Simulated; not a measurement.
# Field-gradient calculation, with input and output: AlMo₄S₈ (part 2 of 2)

The same run, continued: AlMo₄S₈ (13 atoms in the cell); DFT, PBE, plane-wave PAW, default files, scalar-relativistic, frozen cores, no spin polarisation; cutoff 420 eV, 6×6×6 k-mesh, Fermi–Dirac smearing of 0.05 eV. The structure derives from a Materials Project entry.

Geometry of the input (Å; fractional positions):
```
3.4898  2.0148  5.6108
-3.4898  2.0148  5.6108
0.0000  -4.0297  5.6108
Al 0.9976  0.9976  0.9976
Mo 0.1868  0.6007  0.6007
Mo 0.5951  0.5951  0.5951
Mo 0.6007  0.1868  0.6007
Mo 0.6007  0.6007  0.1868
S  0.3648  0.3648  0.3648
S  0.3598  0.8989  0.3598
S  0.3598  0.3598  0.8989
S  0.8600  0.8600  0.4001
S  0.8616  0.8616  0.8616
S  0.4001  0.8600  0.8600
S  0.8600  0.4001  0.8600
S  0.8989  0.3598  0.3598
```

Output, continued
```
  k-point 2: bands = ["-50.8295", "-50.7471", "-50.7430", "-50.7428", "-25.3392", "-25.0676", "-25.0676", "-25.0609", "-24.9387", "-24.9367", "-24.7579", "-24.7546", "-24.7420", "-24.7053", "-24.6980", "-24.6973", "-3.9192", "-3.0659", "-2.7809", "-2.6798", "-2.6048", "-2.4301", "-2.4042", "-2.3683", "3.3724", "4.4221", "4.4299", "4.7027", "4.8490", "5.1246", "5.1456", "5.5767", "6.0120", "6.0237", "6.5038", "6.5399", "6.5762", "6.7240", "6.8578", "6.8759", "7.2370", "7.2541", "7.3613", "7.8038", "7.8701", "8.2000", "8.2676", "8.5057", "8.5773", "9.0465", "9.1173", "9.9215", "9.9533", "10.1762", "11.8366", "11.8576", "11.9665", "12.2747", "12.3121", "12.3607", "12.5332", "12.5436", "13.0261", "13.2136", "13.2226", "13.4482", "14.2466"]
  k-point 31: bands = ["-50.8293", "-50.7475", "-50.7428", "-50.7428", "-25.3349", "-25.0643", "-25.0643", "-25.0639", "-24.9389", "-24.9389", "-24.7551", "-24.7551", "-24.7394", "-24.7103", "-24.7006", "-24.7006", "-3.6456", "-3.3423", "-2.9017", "-2.6113", "-2.6113", "-2.4183", "-2.4001", "-2.4001", "3.7211", "4.7206", "4.7206", "4.7922", "4.9506", "5.0793", "5.0793", "5.6140", "5.7391", "5.7391", "6.4597", "6.4883", "6.4883", "6.5838", "6.7674", "6.7674", "6.9313", "7.2696", "7.2696", "7.9054", "7.9054", "8.3076", "8.3386", "8.3762", "8.3762", "9.0371", "9.0371", "9.9325", "9.9325", "10.1988", "11.7268", "12.0095", "12.0095", "12.2161", "12.2432", "12.2432", "12.5190", "12.5190", "13.0504", "13.0504", "13.0973", "13.3035", "14.3782"]
--- Löwdin populations: 13 sites ---
  site symbol       q [e]
     0     Al      2.4313
     1     Mo     13.6315
     2     Mo     13.6205
     3     Mo     13.6315
     4     Mo     13.6315
     5      S      6.0007
     6      S      6.0360
     7      S      6.0360
     8      S      6.2993
     9      S      6.2863
    10      S      6.2993
    11      S      6.2993
    12      S      6.0360
  spilling = 0.007110 (of n_electrons = 107.000000)
```

File populations.tsv
```
# site	symbol	l	j	q
# orbitals = lowdin
# n_electrons = 107.000000
# spilling = 0.007110
0	Al	0_3S	-	0.826794
0	Al	1_3P	-	1.604530
1	Mo	0_4S	-	1.968030
1	Mo	0_5S	-	0.511469
1	Mo	1_4P	-	5.991330
1	Mo	2_4D	-	5.160697
2	Mo	0_4S	-	1.967052
2	Mo	0_5S	-	0.513592
2	Mo	1_4P	-	5.990629
2	Mo	2_4D	-	5.149240
3	Mo	0_4S	-	1.968030
3	Mo	0_5S	-	0.511469
3	Mo	1_4P	-	5.991330
3	Mo	2_4D	-	5.160697
4	Mo	0_4S	-	1.968030
4	Mo	0_5S	-	0.511469
4	Mo	1_4P	-	5.991330
4	Mo	2_4D	-	5.160697
5	S	0_3S	-	1.748909
5	S	1_3P	-	4.251819
6	S	0_3S	-	1.763560
6	S	1_3P	-	4.272410
7	S	0_3S	-	1.763560
7	S	1_3P	-	4.272410
8	S	0_3S	-	1.664907
8	S	1_3P	-	4.634397
9	S	0_3S	-	1.658145
9	S	1_3P	-	4.628154
10	S	0_3S	-	1.664907
10	S	1_3P	-	4.634397
11	S	0_3S	-	1.664907
11	S	1_3P	-	4.634397
12	S	0_3S	-	1.763560
12	S	1_3P	-	4.272410
```

File rho_z.tsv
```
# z_ang	rho[e/angstrom^3]
# format = dft-planar-average/11
# lattice	3.489812135	2.014843976	5.610840390
# lattice	-3.489812135	2.014843976	5.610840390
# lattice	0.000000000	-4.029687952	5.610840390
# sites	13
# site	13	0.000000000	0.000000000	16.791668640
# site	42	-1.444380896	-0.833913699	7.789052792
# site	42	0.000000000	0.000000000	10.017740314
# site	42	1.444380896	-0.833913699	7.789052792
# site	42	0.000000000	1.667827398	7.789052792
# site	16	0.000000000	0.000000000	6.141076028
# site	16	-1.881410069	1.086232610	9.080892683
# site	16	0.000000000	-2.172465220	9.080892683
# site	16	0.000000000	1.853213192	11.895834474
# site	16	0.000000000	0.000000000	14.503354717
# site	16	-1.604929703	-0.926606596	11.895834474
# site	16	1.604929703	-0.926606596	11.895834474
# site	16	1.881410069	1.086232610	9.080892683
0.000000	2.565893e-1
0.143916	2.189443e-1
0.287832	1.945731e-1
0.431748	1.894459e-1
0.575663	2.048809e-1
0.719579	2.368942e-1
0.863495	2.776216e-1
1.007411	3.188376e-1
1.151327	3.553234e-1
1.295243	3.856817e-1
1.439158	4.100112e-1
1.583074	4.278338e-1
1.726990	4.381746e-1
1.870906	4.407602e-1
2.014822	4.370926e-1
2.158738	4.300701e-1
2.302653	4.238746e-1
2.446569	4.227747e-1
2.590485	4.284528e-1
2.734401	4.397269e-1
2.878317	4.532325e-1
3.022233	4.676239e-1
3.166148	4.896369e-1
3.310064	5.303285e-1
3.453980	5.952409e-1
3.597896	6.783875e-1
3.741812	7.626418e-1
3.885728	8.284106e-1
4.029643	8.632037e-1
4.173559	8.625638e-1
4.317475	8.254421e-1
4.461391	7.530564e-1
4.605307	6.539522e-1
4.749223	5.475483e-1
4.893139	4.580797e-1
5.037054	4.026519e-1
5.180970	3.836758e-1
5.324886	3.893310e-1
5.468802	4.018694e-1
5.612718	4.093646e-1
5.756634	4.093991e-1
5.900549	4.049702e-1
6.044465	4.001143e-1
6.188381	3.953770e-1
6.332297	3.866938e-1
6.476213	3.687541e-1
6.620129	3.387908e-1
6.764044	2.992301e-1
```

File v_z.tsv
```
# z_ang	v_es[eV]	v_tot[eV]
# format = dft-planar-average/11
# xc	pbe
# density_cutoff_ev	1680
# datasets	Al=:simpson_from_first_knot:soft	Mo=:simpson_from_first_knot:soft	S=:simpson_from_first_knot:soft
# lattice	3.489812135	2.014843976	5.610840390
# lattice	-3.489812135	2.014843976	5.610840390
# lattice	0.000000000	-4.029687952	5.610840390
# sites	13
# site	13	0.000000000	0.000000000	16.791668640
# site	42	-1.444380896	-0.833913699	7.789052792
# site	42	0.000000000	0.000000000	10.017740314
# site	42	1.444380896	-0.833913699	7.789052792
# site	42	0.000000000	1.667827398	7.789052792
# site	16	0.000000000	0.000000000	6.141076028
# site	16	-1.881410069	1.086232610	9.080892683
# site	16	0.000000000	-2.172465220	9.080892683
# site	16	0.000000000	1.853213192	11.895834474
# site	16	0.000000000	0.000000000	14.503354717
# site	16	-1.604929703	-0.926606596	11.895834474
# site	16	1.604929703	-0.926606596	11.895834474
# site	16	1.881410069	1.086232610	9.080892683
0.000000	8.071460e0	-1.605044e0
0.143916	8.982770e0	-2.192601e-1
0.287832	9.411628e0	6.592776e-1
0.431748	9.452989e0	1.089310e0
0.575663	9.262972e0	1.181408e0
0.719579	9.001777e0	1.035565e0
0.863495	8.758957e0	7.189066e-1
1.007411	8.549575e0	3.070627e-1
1.151327	8.336173e0	-2.046860e-1
1.295243	8.073298e0	-8.484045e-1
1.439158	7.682281e0	-1.654325e0
1.583074	7.042493e0	-2.721604e0
1.726990	6.140387e0	-4.037194e0
1.870906	5.139750e0	-5.421270e0
2.014822	4.287440e0	-6.661273e0
2.158738	3.726942e0	-7.615541e0
2.302653	3.429950e0	-8.274934e0
2.446569	3.280517e0	-8.704893e0
2.590485	3.183539e0	-8.948605e0
2.734401	3.111641e0	-9.019127e0
2.878317	3.073813e0	-8.941231e0
3.022233	3.059769e0	-8.817413e0
3.166148	3.025405e0	-8.776218e0
3.310064	2.867455e0	-8.917125e0
3.453980	2.461564e0	-9.325600e0
3.597896	1.775518e0	-1.000606e1
3.741812	9.496433e-1	-1.079310e1
3.885728	2.175438e-1	-1.144177e1
4.029643	-2.247403e-1	-1.176616e1
4.173559	-2.423539e-1	-1.164918e1
4.317475	2.091498e-1	-1.105156e1
4.461391	1.099417e0	-1.000655e1
4.605307	2.322879e0	-8.635062e0
4.749223	3.703086e0	-7.130161e0
4.893139	4.957908e0	-5.796444e0
5.037054	5.741180e0	-5.004288e0
5.180970	5.858349e0	-4.949626e0
5.324886	5.397288e0	-5.550800e0
5.468802	4.672681e0	-6.510967e0
5.612718	3.993194e0	-7.480401e0
5.756634	3.483257e0	-8.243549e0
5.900549	3.132973e0	-8.733934e0
6.044465	2.945754e0	-8.903210e0
6.188381	2.982237e0	-8.692985e0
6.332297	3.346283e0	-8.031345e0
6.476213	4.135003e0	-6.866015e0
6.620129	5.339994e0	-5.250957e0
6.764044	6.761748e0	-3.387579e0
```

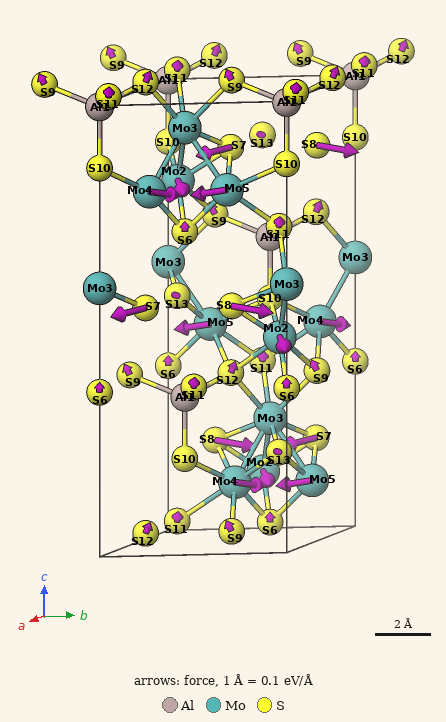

Figure 1. Forces on the atoms as pink arrows (ball-and-stick view of the cell 3 times as large as that of the calculation, set on its symmetry axes, seen slightly off an axis; bonded neighbours outside the cell are drawn too; atoms are numbered from 1 in the order of the input); the smallest are left out. The largest act on S7, S8, S13 (0.17 eV/Å); Mo2, Mo4, Mo5 (0.15 eV/Å). The geometry is not a stationary point of this energy.

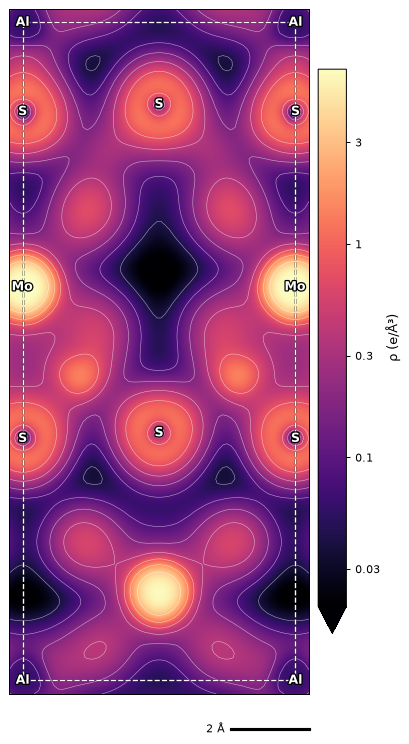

Figure 2. Valence electron density on the (100) plane of the conventional cell. Al–S (2.29 Å): ρ is about 0.59 e/Å³ halfway. Away from the nuclei the density in this plane falls to 0.02 e/Å³ at its lowest. The plotted fields are those of the smooth pseudo-waves, so they aren't physical inside the PAW spheres.

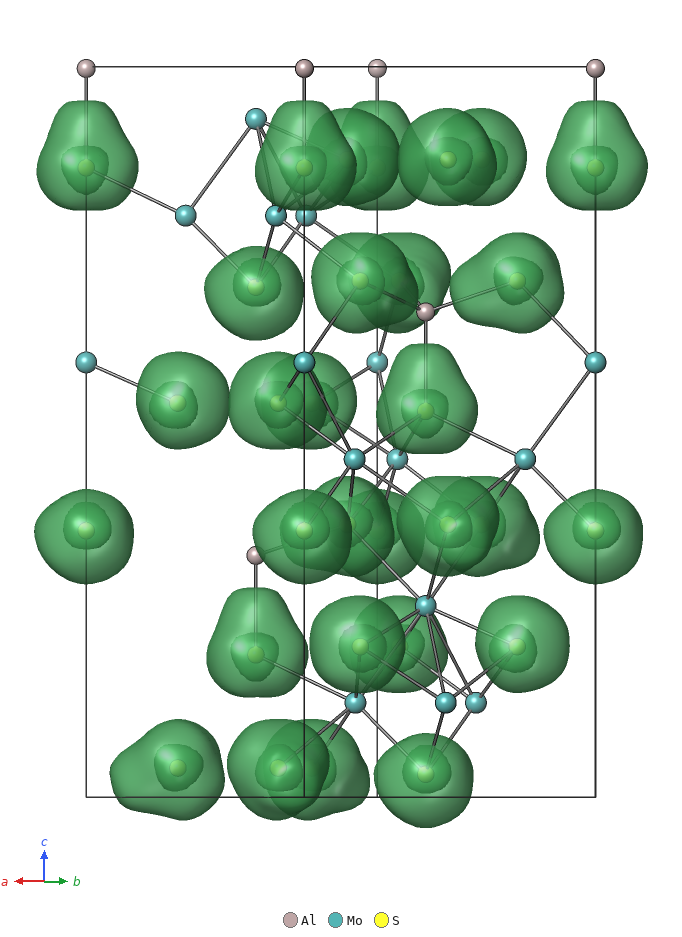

Figure 3. Isosurface of the electron localisation function at 0.7 (green), seen at an oblique angle. Only the valence region is drawn (cores and ρ < 0.01 e/Å³ removed). Sticks mark near contacts. The outline is the cell set on symmetry axes. Along the contacts the grid gives the following. Al–S (2.29 Å): the ELF peaks at about 0.95 between the atoms, which marks a shared but strongly polarised pair. Mo–S (2.34 Å): the ELF is about 0.35 at the midpoint.

Timing: the run behind this (13 atoms in its input) took 19 s (wall time) on one thread of AMD EPYC 9R45 (Zen 5), with a peak memory of 0.71 GiB. The command was `dft run input.yaml --threads 1 --pin off --max-ram 3072MiB --backend cpu --events-out ev --progress --plain --runs-dir out`. The host was shared with other jobs. The program was a development build.
